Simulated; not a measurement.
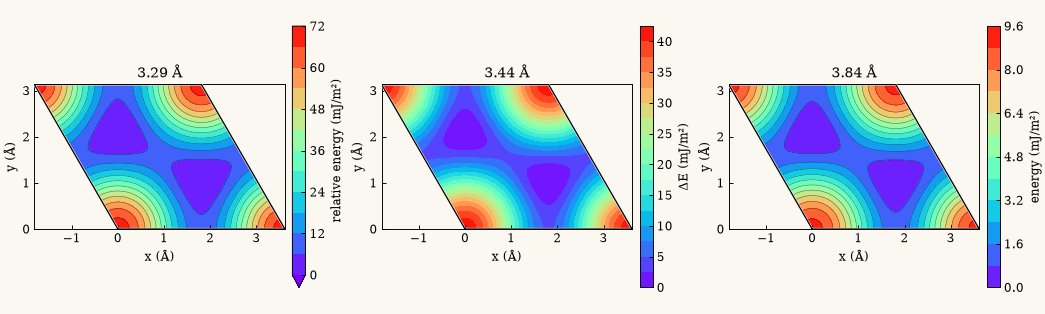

Three maps of one series, each from its own lowest grid point and on its own colour scale; the layer distance changes from map to map. A bilayer of two HfS₂ sheets (1T type), the upper one turned by 180 degrees about the normal (6 atoms in the cell). The upper layer of a bilayer is slid over the lower one; relaxed at each slide: nothing; the origin of the map has S4 above S3. Places are given modulo a cell vector. The map is drawn in real space over the plane of the slide. The grid has 6 × 6 points. All energies are given in mJ/m² relative to the lowest grid point. At a held distance the lowest stacking need not be the one that binds best once the distance relaxes. All numbers below come from DFT PBE+D3(BJ), scalar-relativistic, plane waves, PAW. Settings: cutoff 420 eV, k-mesh 9×9×1, gaussian smearing 0.05 eV, no spin polarisation.

Drawn: filled contours, the outline of one cell of the plane. Between grid points the surface is interpolated.

The span runs from the lowest to the highest grid point; passes are read from the interpolated surfaces.

| layer distance | lowest grid point | span (mJ/m²) | easiest pass (mJ/m²) |
| --- | --- | --- | --- |
| 3.29 Å | S above S of a deeper plane, the Hf behind them above S | 68.8 | 7.3 |
| 3.44 Å | S above S of a deeper plane, the Hf behind them above S | 41.5 | 4.5 |
| 3.84 Å | S above S of a deeper plane, the Hf behind them above S | 9.1 | 1.1 |

### One more map of the series was computed, for the layer distance 3.69 Å. What do you expect for it?

A straight line of ln(span) against the layer distance through the 3 maps has the slope −3.7 per Å (a decay length of 0.27 Å) and gives 15.9 mJ/m² at 3.69 Å. The computed span is 16.7 mJ/m², above the fit by 5 %. The lowest grid point is S above S of a deeper plane, the Hf behind them above S, as for 3.29 Å, 3.44 Å and 3.84 Å. The easiest pass out of the lowest well is about 1.9 mJ/m².

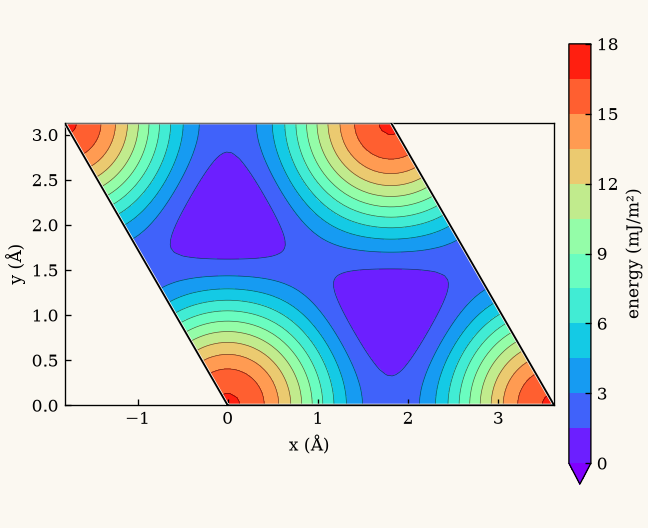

The map for 3.69 Å.

PAW datasets: the set soft_1.

Run times: 4 timed runs behind this (inputs of 6 atoms) needed 93 s to 5.4 min of wall time each, on one thread of various AMD EPYC, Arm Neoverse and Intel Xeon processors. Launch command: `dft run input.yaml --threads 1 --pin off --max-ram 3072MiB --backend cpu --events-out ev --progress --plain --runs-dir out`. The hosts were shared, and the program was a development build.
